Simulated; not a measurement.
## TiAl: 6 runs along one coordinate

System: TiAl (2 atoms in the cell).
Method: DFT PBE, scalar-relativistic, plane waves, PAW, no spin polarisation.

The 6 runs differ only in the geometry, by an even scaling of the cell at fixed fractional positions. The structure derives from a Materials Project entry.

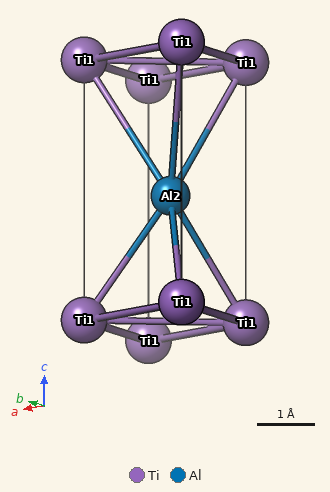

Figure 1. The structure of run 4 (ball-and-stick view of the cell of the calculation, seen at an oblique angle; atoms are numbered from 1 in the order of the input).

### Input of run 4
```yaml
crystal:
  lattice:
    - [2.8811117122, 0.0, 0.0]
    - [-1.4405558561, 2.4951159339, 0.0]
    - [0.0, 0.0, 4.648582968]
  atoms:
    - { symbol: Ti, position: [0.0, 0.0, 0.0150359751] }
    - { symbol: Al, position: [0.3333333333, 0.6666666667, 0.4733252045] }
basis:
  ecutwfc: 520.0
kpoints:
  mp_grid: { grid: [18, 18, 10] }
hamiltonian:
  xc: pbe
scf:
  occupations: { method: gaussian, width: 0.15 }
output:
  forces: true
  stress: true
  eigenvalues: true
```

Command:
```bash
dft run input.yaml --threads 1 --pin off --max-ram 2048MiB --backend cpu --events-out ev --progress --plain --runs-dir out
```

Lattice vectors (Å) and fractional positions of run 4:
```
   2.881112    0.000000    0.000000
  -1.440556    2.495116    0.000000
   0.000000    0.000000    4.648583
Ti  0.000000  0.000000  0.015036
Al  0.333333  0.666667  0.473325
```

Run 5 differs from it as follows:
```diff
-    - [2.8811117122, 0.0, 0.0]
-    - [-1.4405558561, 2.4951159339, 0.0]
-    - [0.0, 0.0, 4.648582968]
+    - [2.9050249394, 0.0, 0.0]
+    - [-1.4525124697, 2.5158253962, 0.0]
+    - [0.0, 0.0, 4.6871662066]
```

### Results, with one run withheld

```tsv
run	volume per atom (Å³)	free energy per atom, from the lowest run given (meV)	pressure (GPa)
1	15.487	48.83	11.52
2	15.885	24.64	7.98
3	16.296	8.42	4.74
4	16.709	0.00	1.85
5	17.128	?	?
6	17.993	15.41	−5.25
```

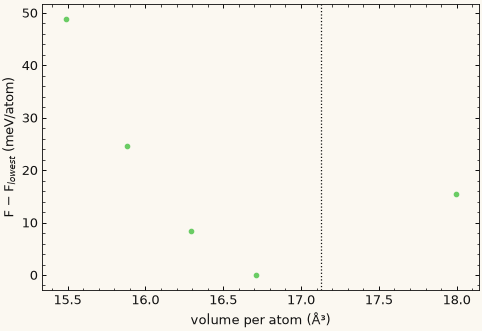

Figure 2. Free energy per atom of the runs given; the dotted line marks run 5.

Fit the runs given and predict run 5.

A cubic polynomial in V^(−2/3) (the Birch–Murnaghan form), fitted to the 5 runs given, misses them by at most 0.01 meV per atom. With x = V^(−2/3) − 0.15468 Å⁻², it reads F = 4.6707 + 3682.5 x + 5.3705e+05 x² − 1.4485e+05 x³ (meV per atom). At run 5 it gives −1.33 meV per atom, and the run itself gives −1.35. The slope of the fit gives a pressure −dF/dV of −0.77 GPa there, and the run prints −0.76 GPa. The fit has its minimum at 16.999 Å³ per atom, where V d²F/dV² gives 103 GPa. Cell shape and fractional positions are held, so this is the stiffness under even scaling; the relaxed bulk modulus wasn't computed.

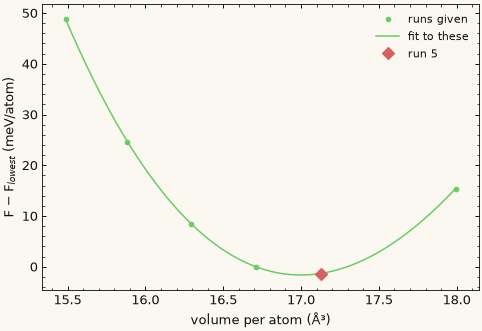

Figure 3. The fit and the withheld run.

### Output, shortened to warnings, some set-up lines, iterations and results (run 5)
```
Basis set: ecut = 520 eV, 941 PW (Γ), exchange–correlation on 48×48×72 points (8 copies of the dense FFT grid, shifted against one another)
Symmetry: 6 space group operations
k-points: 330 of 3240 (time reversal used)
Initial density: superposition of atomic densities (neutral atoms: chi_scale 0, normalization atom), corrected by the library's trained network
[...]
SCF iter   1: F=—  HF=-3037.557790 eV  |F-HF|=—  |Δ(HF+E_count)|=         —  Δρ=5.10e-3  dr2=1.71e-2  ethr=1.77e-3  ⟨swp⟩=5.0  Hψ=19858  notcnv=0
SCF iter   2: F=—  HF=-3037.556605 eV  |F-HF|=—  |Δ(HF+E_count)|=   1.19e-3  Δρ=3.67e-3  dr2=9.98e-3  ethr=1.14e-4  ⟨swp⟩=1.0  Hψ=6600  notcnv=0
SCF iter   3: F=—  HF=-3037.555181 eV  |F-HF|=—  |Δ(HF+E_count)|=   1.42e-3  Δρ=8.04e-4  dr2=4.59e-4  ethr=6.65e-5  ⟨swp⟩=1.9  Hψ=4447  notcnv=0
SCF iter   4: F=—  HF=-3037.555074 eV  |F-HF|=—  |Δ(HF+E_count)|=   1.07e-4  Δρ=2.49e-4  dr2=2.33e-5  ethr=3.06e-6  ⟨swp⟩=2.1  Hψ=5142  notcnv=0
SCF iter   5: F=—  HF=-3037.555095 eV  |F-HF|=—  |Δ(HF+E_count)|=   2.07e-5  Δρ=8.66e-5  dr2=5.93e-6  ethr=1.56e-7  ⟨swp⟩=2.0  Hψ=5098  notcnv=0
SCF iter   6: F=-3037.555094 eV  HF=-3037.555094 eV  |F-HF|=3.88e-8  |Δ(HF+E_count)|=   1.09e-6  Δρ=2.01e-5  dr2=6.41e-8  ethr=6.67e-10  ⟨swp⟩=3.5  Hψ=15264  notcnv=0
SCF 1 converged in 6 iterations: F = -3037.555094 eV  dr2 = 6.41e-8
SCF converged after 6 iterations
Free energy (F): -3037.555094 eV
Harris-Foulkes:  -3037.555094 eV  (|F-HF|=3.88e-8)
Internal energy: -3037.524957 eV  (E = F + TS)
E sigma→0 (E₀):  -3037.540025 eV
Entropy (-TS):   -0.030137 eV (-15.068 meV/atom)
Fermi energy:    10.081499 eV
--- Per-component energies (eV) ---
  E_band       = -175.569776
  E_kinetic    = 294.761860
  E_local      = -1170.535034  (includes V_loc(G=0)·N_el)
  E_nonlocal   = 18.636165
  E_hartree    = 503.480002
  E_xc         = -137.117027
  E_vxc        = -150.772955  (∫ρ·V_xc dr)
  E_paw        = -1515.062855  (= ΣΔE_a)
  E_vpaw       = -174.624813  (= ΣTr[D̂ρ^β])
  E_aug_tail   = 0.000048  (compensation charges beyond the density's cutoff)
  E_ewald      = -1031.688116
  E_smearing   = -0.030137  (= −TS)
  E_closure    = -0.000000  (closes the sum)
  Σ components = -3037.555094   (vs F -3037.555094, Δ=0.00e0)
--- Forces (eV/Å), atoms counted from 1 ---
  atom   1  Ti    -0.00000000     0.00000000    -1.31504381
  atom   2  Al     0.00000000    -0.00000000     1.31510931
  max |Σ_I F_I| component: 6.55e-5 eV/Å
--- Stress (GPa, compression-positive) ---
       -1.172315       0.000000      -0.000000
        0.000000      -1.172315       0.000000
       -0.000000       0.000000       0.049809
  P = ⅓ Tr σ = -0.7649 GPa (-7.649 kbar)
```

Time and hardware: 6 timed runs behind this (PBE single point; inputs of 2 atoms) took 14 to 15 s of wall time each (median 14 s), on one thread of Arm Neoverse V1. The hosts were shared, so the times are rough. The program was a development build.
